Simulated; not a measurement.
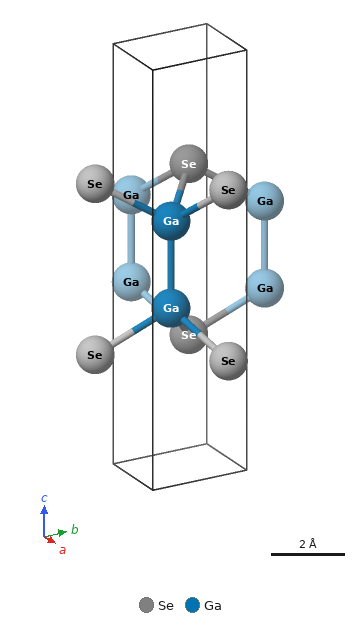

Fig. 1: The structure as given in the input (ball-and-stick view of the cell of the calculation, with the vacuum cut short, seen slightly off an axis; neighbours outside the cell are drawn fainter). Near neighbours in the crystal (not all of them lie inside the picture): Se has 3 Ga at 2.48 Å; Ga has 1 Ga at 2.45 Å and 3 Se at 2.48 Å.

# Single-point calculation, with input and output: GaSe (part 1 of 2)

The run: single-point calculation of GaSe (slab, 4 atoms in the cell). Method and program: DFT PBE+D3(BJ), spin-orbit coupling, plane waves, PAW.

The structure derives from a Materials Project entry.

## Log
```
Warning: the atoms were moved onto the symmetric positions of the space group found under crystal.symmetry.tolerance 1.0e-5 (fractional; no operation is sought that the atoms, as they stand in a round, miss by more than twice it, and no atom is moved by as much as it), and the run uses the moved positions. Before a round's move an operation carried an atom to 1.44e-5 Å from where it should land, the largest such distance. Atom 0 (counting from 0) moved farthest, by 7.18e-6 Å; the longest move in fractions of the cell, of whichever atom, is 0.02 of the tolerance, in 1 round. To run the atoms as typed, lower crystal.symmetry.tolerance until the operations that they miss are no longer found, or set crystal.symmetry.detect: false (a key that needs symmetry detection or time reversal refuses this as the deck is read). The positions used, in the order of the run's atom list: position: [0.3333333333333333, 0.6666666666666666, 0.43246078415]; position: [0.6666666666666666, 0.3333333333333333, 0.46565870565]; position: [0.6666666666666666, 0.3333333333333333, 0.5343704250500001]; position: [0.3333333333333333, 0.6666666666666666, 0.5675683465499999]; The lattice was moved too: crystal.lattice keeps the space group found at crystal.symmetry.tolerance 1.0e-5 only nearly: the operation that it misses by the most changes a squared length by the fraction 7.78e-12. The run uses the lattice that is a stretch of the typed one, with no rotation, onto the one that keeps every operation to a double's rounding (on a very oblique basis the stretch itself rounds by more); the deck's lattice vector that moved farthest moved by 8.47e-12 Å. To run the lattice as typed, set crystal.symmetry.detect: false, as for the atoms. crystal.lattice made exact, in Å and degrees: [[3.770303077991535, 0.0, 0.0], [-1.8851515389957676, 3.265178245507331, 0.0], [0.0, 0.0, 35.5902716522]]. Pasted over the deck's crystal.lattice, beside positions in fractional coordinates, it runs the same cell (given as lengths and angles, that cell in the form's own orientation, a rigid turn of the misfit's size from the one run here, for which a checkpoint.post_process_only pass over this run's state can be refused: where this run relaxes nothing, give such a pass this deck's own crystal.lattice, as typed; behind a relaxation, as crystal.lattice, the state's own cell, identity.cell in its checkpoint.json), and a matrix so pasted ends this notice, except on a very skew basis of the lattice, where the rounding of the pasted numbers themselves can read as a misfit: the cell is then moved again, and that move is told again. The lattice as run is in this notice's lattice.as_run_ang field (Run.prep()["deck_notices"] in Python, the deck_notice line of an events file, deck_notices of dft run --dry-run=json, or deck_notices in record.json in the deck's checkpoint.write directory).
scf.n_extra_bands = 12 over 58 filled bands (N_el = 58.0): the run solves 70 bands
Engine: dft, x86_64-unknown-linux-gnu
Pseudopotentials: kind: paw_fr
Pseudopotential: Se, paw_fr, valence charge 16, recommended cutoff 420 eV (normal), Se.paw#standard-fr
Pseudopotential: Ga, paw_fr, valence charge 13, recommended cutoff 420 eV (normal), Ga.paw#standard-fr
Functional definition: PBE
  parameter kappa = 0.804
  parameter beta = 0.06672455060314922
  exchange = pbe_x(kappa = kappa, mu = beta*pi^2/3)
  correlation = pbe_c(beta = beta)
non-collinear run that drives no moment, with spin-orbit: no starting moment large enough to seed its density (crystal.atoms[].spin), no starting occupations that ask for one, no magnetisation constraint and no magnetic field, so the semilocal B_xc is pinned to zero
Crystal: 4 atoms, lattice volume = 438.142 Å³
Basis set: ecut = 420 eV, 8603 PW (Γ)
Bands: 70, of which v1, the nominal top of the filled ones, is band 58 counted from 1 (57 counted from 0)
Symmetry: 12 space group operations + 12 with time reversal
Magnetic group: BNS 187.210 (UNI 1440), of the structure as read, at distance tolerance 7.6e-5 Å
k-points: 12 of 81 (time reversal used)
Projection manifold: j_resolved (fully-relativistic pseudo-atomic orbitals)
Non-local potential: Se, projectors of the file, l = 0: 2, l = 1: 4, l = 2: 6, l = 3: 2
Non-local potential: Ga, projectors of the file, l = 0: 2, l = 1: 4, l = 2: 6, l = 3: 2
PAW form: soft (Blöchl's): semilocal exchange-correlation on the pseudo side does not see the compensation charge
PAW one-centre angular grid: Se, 590 points (default); XC on 96 Gauss nodes
PAW one-centre angular grid: Ga, 590 points (default); XC on 64 Gauss nodes
Initial density: superposition of atomic densities (neutral atoms: chi_scale 0, normalization atom)
Initial wavefunctions: pseudopotential atomic-orbital guess
Functional: x = pbe(κ = 0.804, μ = 0.2195149727645171), c = pbe(β = 0.06672455060314922)
iter 1 solved again at ethr=1.94e-3 eV; its pass at ethr=3.10e-3 eV (dr2=1.13e0 eV) is discarded
SCF iter   1: F=—  HF=-18508.181380 eV  |F-HF|=—  |Δ(HF+E_count)|=         —  Δρ=1.55e-2  dr2=1.12e0  dr2_m=0.00e0 (ungated)  ethr=1.94e-3  |M|=0.00e0 ∫|m|=0.00e0 μB  |m|>n=0.0e0 m-floor=0.0e0 τ_xc=0.0e0  β_m=0.30  ⟨swp⟩=1.6  Hψ=6519  notcnv=0
preconditioner: auto → Resta (q_TF=auto, 1.948 Å⁻¹)  ε∞=1.6  [insulator: Δε(μ)=2.115 eV  Ē_g=14.214 eV  σ=0.020 eV  W_gap=1.00  n_scr=40 (ndim 8)  ℏωp=10.9 eV  f_vac=0.757  D(μ)=0.00/eV (n_scr^D=0)  ε∞_Penn≈1.6  vacuum switching on, ρ_ref=1.5e-2 e/Å³]
spin=Noncollinear: Resta preconditioning applied to the charge; magnetization (m_x, m_y, m_z) channels mix plain (no charge-response kernel on spin).
SCF iter   2: F=—  HF=-18507.978433 eV  |F-HF|=—  |Δ(HF+E_count)|=   2.03e-1  Δρ=1.04e-2  dr2=4.14e-1  dr2_m=0.00e0 (ungated)  ethr=1.93e-3  |M|=0.00e0 ∫|m|=0.00e0 μB  |m|>n=0.0e0 m-floor=0.0e0 τ_xc=0.0e0  β_m=0.49  ⟨swp⟩=2.7  Hψ=1057  notcnv=0
SCF iter   3: F=—  HF=-18507.937647 eV  |F-HF|=—  |Δ(HF+E_count)|=   4.08e-2  Δρ=3.53e-3  dr2=8.98e-2  dr2_m=0.00e0 (ungated)  ethr=7.14e-4  |M|=0.00e0 ∫|m|=0.00e0 μB  |m|>n=0.0e0 m-floor=0.0e0 τ_xc=0.0e0  β_m=0.47  ⟨swp⟩=4.2  Hψ=1495  notcnv=0  defer=47
SCF iter   4: F=—  HF=-18507.929233 eV  |F-HF|=—  |Δ(HF+E_count)|=   8.41e-3  Δρ=1.52e-3  dr2=6.38e-3  dr2_m=0.00e0 (ungated)  ethr=1.55e-4  |M|=0.00e0 ∫|m|=0.00e0 μB  |m|>n=0.0e0 m-floor=0.0e0 τ_xc=0.0e0  β_m=0.58  ⟨swp⟩=3.1  Hψ=1164  notcnv=0  defer=92
SCF iter   5: F=—  HF=-18507.930419 eV  |F-HF|=—  |Δ(HF+E_count)|=   1.19e-3  Δρ=3.00e-4  dr2=2.82e-4  dr2_m=0.00e0 (ungated)  ethr=1.10e-5  |M|=0.00e0 ∫|m|=0.00e0 μB  |m|>n=0.0e0 m-floor=0.0e0 τ_xc=0.0e0  β_m=0.69  ⟨swp⟩=3.4  Hψ=1530  notcnv=0  defer=92
SCF iter   6: F=—  HF=-18507.930547 eV  |F-HF|=—  |Δ(HF+E_count)|=   1.28e-4  Δρ=8.35e-5  dr2=3.13e-5  dr2_m=0.00e0 (ungated)  ethr=4.86e-7  |M|=0.00e0 ∫|m|=0.00e0 μB  |m|>n=0.0e0 m-floor=0.0e0 τ_xc=0.0e0  β_m=0.69  ⟨swp⟩=2.9  Hψ=1586  notcnv=0  defer=92
SCF iter   7: F=—  HF=-18507.930568 eV  |F-HF|=—  |Δ(HF+E_count)|=   2.04e-5  Δρ=1.81e-5  dr2=1.33e-6  dr2_m=0.00e0 (ungated)  ethr=5.39e-8  |M|=0.00e0 ∫|m|=0.00e0 μB  |m|>n=0.0e0 m-floor=0.0e0 τ_xc=0.0e0  β_m=0.69  ⟨swp⟩=2.9  Hψ=1619  notcnv=0  defer=92
SCF iter   8: F=—  HF=-18507.930569 eV  |F-HF|=—  |Δ(HF+E_count)|=   1.42e-6  Δρ=1.16e-5  dr2=5.11e-7  dr2_m=0.00e0 (ungated)  ethr=2.30e-9  |M|=0.00e0 ∫|m|=0.00e0 μB  |m|>n=0.0e0 m-floor=0.0e0 τ_xc=0.0e0  β_m=0.82  ⟨swp⟩=3.0  Hψ=1633  notcnv=0  defer=92
SCF iter   9: F=—  HF=-18507.930569 eV  |F-HF|=—  |Δ(HF+E_count)|=   1.39e-7  Δρ=4.34e-6  dr2=6.92e-8  dr2_m=0.00e0 (ungated)  ethr=1.72e-10  |M|=0.00e0 ∫|m|=0.00e0 μB  |m|>n=0.0e0 m-floor=0.0e0 τ_xc=0.0e0  β_m=0.70  ⟨swp⟩=15.6  Hψ=4366  notcnv=0
SCF iter  10: F=-18507.930569 eV  HF=-18507.930569 eV  |F-HF|=1.77e-8  |Δ(HF+E_count)|=   2.13e-8  Δρ=1.85e-6  dr2=1.15e-8  dr2_m=0.00e0 (ungated)  ethr=1.19e-10  |M|=0.00e0 ∫|m|=0.00e0 μB  |m|>n=0.0e0 m-floor=0.0e0 τ_xc=0.0e0  ⟨swp⟩=4.0  Hψ=2390  notcnv=0
SCF 1 converged in 10 iterations: F = -18507.930569 eV  dr2 = 1.15e-8
  greatest PAW one-centre occupation: 0.999 electrons in one spin orbital (limit 2), on the Se atom at site 3 (counted from 0), in its partial waves of l = 2
```

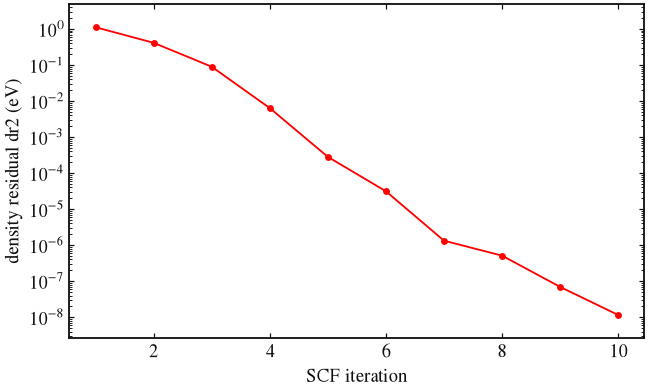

Fig. 2: Convergence of the self-consistent field: density residual dr2 against the SCF iteration. The residual falls at every step.

```
NSCF: frozen V_eff on 31 k-points
WARN: The output density's exchange-correlation potential varies sharply where the density is thin. Do not read a vacuum level from v_tot or v_xc, or from such a field of the output density. On a cell that repeats whose density bears no net charge and no dipole along the vacuum's axis use v_es (v_loc + v_h of the components); under efield.dipole_correction with no amplitude use v_es + v_field, which holds any external_charges[].barrier, or the levels of the report's work_function block, which leave it out; under a non-zero efield.amplitude the vacuum is tilted and has no level; on a cell that repeats and bears such a dipole with no correction it is tilted too, and efield.dipole_correction with no amplitude gives each side of its ramp a level where efield: is served; in a cell that repeats whose density bears a net charge (total_charge, or a fill off its count) it is curved and has none; of a slab under crystal.periodic whose density bears no net charge use v_es, which has a level on each side, short of where the two are joined; of another it falls or rises all the way out and has none; of a slab beside external_charges read slab_vacuum_level instead, which it has where they leave it neutral. The grid or the basis barely resolves most such structure, and the values can differ between equally converged runs; as a rule a tighter scf.convergence.dr2_threshold does not remove it. Where the density itself ripples (under the LDA too) a higher basis.ecutwfc lessens it. The files hold the spikes' plane waves up to the density's cutoff. Files: v_tot_of_output_density and the like, and their columns of v_z.tsv (output.write_potential); v_xc_of_output_density and the like, and their columns of v_comp_z.tsv (output.write_potential_components). Measured: with its Gaussian average of σ = 0.25 Å subtracted twice, the exchange-correlation potential is over 0.1 eV at 1060 of the grid points where the equally averaged density (valence and model cores) is under 1e-3 e/Å³, and 0.404 eV at the most among them, at an averaged density of 7.6e-4 e/Å³. The input density's (outcome.potential() and, of a run that writes arrays, v_tot and v_xc) is over 0.1 eV, so measured, at 1080 points of its own thin density, 0.405 eV at the most. See output.write_potential in the manual, Limitations
SCF converged after 10 iterations
Magnetization: |M| = 0.0000 μB,  M = (+0.0000, +0.0000, +0.0000) μB
Absolute magnetization: 0.0000 μB (∫|m|)
  site 0: m = (+0.0000, +0.0000, +0.0000) μB, |m| = 0.0000 μB  (R = 1.02 Å)
  site 1: m = (+0.0000, +0.0000, +0.0000) μB, |m| = 0.0000 μB  (R = 1.01 Å)
  site 2: m = (+0.0000, +0.0000, +0.0000) μB, |m| = 0.0000 μB  (R = 1.01 Å)
  site 3: m = (+0.0000, +0.0000, +0.0000) μB, |m| = 0.0000 μB  (R = 1.02 Å)
Free energy (F): -18507.930569 eV
Harris-Foulkes:  -18507.930569 eV  (|F-HF|=1.77e-8)
Internal energy: -18507.930569 eV  (E = F + TS)
E sigma→0 (E₀):  -18507.930569 eV
Fermi energy:    -4.793635 eV
--- Per-component energies (eV) ---
  E_band       = -1646.709102
  E_kinetic    = 467.494441
  E_local      = -171858.355903  (includes V_loc(G=0)·N_el)
  E_nonlocal   = -341.526238
  E_hartree    = 85390.881445
  E_xc         = -346.055830
  E_vxc        = -311.466622  (∫ρ·V_xc dr)
  E_paw        = -7801.236001  (= ΣΔE_a)
  E_vpaw       = -384.611633  (= ΣTr[D̂ρ^β])
  E_aug_tail   = -0.001387  (compensation charges beyond the density's cutoff)
  E_ewald      = 75981.752277
  E_disp       = -0.883375  (pairwise vdW)
  E_smearing   = -0.000000  (= −TS)
  E_closure    = -0.000000  (closes the sum)
  Σ components = -18507.930569   (vs F -18507.930569, Δ=0.00e0)
--- Band table (eV; the first three rows and the last of 12) ---
  k-point 0: bands = ["-53.2288", "-53.2288", "-53.2288", "-53.2288", "-53.1902", "-53.1902", "-53.1902", "-53.1902", "-52.3434", "-52.3434", "-52.3434", "-52.3434", "-52.3104", "-52.3104", "-52.3104", "-52.3104", "-52.2935", "-52.2935", "-52.2935", "-52.2935", "-20.2917", "-20.2917", "-20.2576", "-20.2576", "-20.2481", "-20.2481", "-20.2222", "-20.2222", "-19.8202", "-19.8202", "-19.8190", "-19.8190", "-19.8169", "-19.8169", "-19.7623", "-19.7623", "-19.7030", "-19.7030", "-19.6699", "-19.6699", "-19.0883", "-19.0883", "-18.8702", "-18.8702", "-11.8848", "-11.8848", "-9.1858", "-9.1858", "-6.4907", "-6.4907", "-6.4307", "-6.4307", "-6.2106", "-6.2106", "-6.0820", "-6.0820", "-5.8725", "-5.8725", "-3.7766", "-3.7766", "-2.8008", "-2.8008", "-1.0940 (-1.0940°)", "-1.0940 (-1.0940°)", "-0.9428 (-0.9428°)", "-0.9428 (-0.9428°)", "-0.4293", "-0.4293", "-0.3890", "-0.3890"]
```

Cost: the run behind this (4 atoms in its input) took 6 min of wall time on 2 threads of AMD EPYC (Zen 3), with a peak memory of 1.9 GiB. The host was shared with other jobs. The program was a development build.
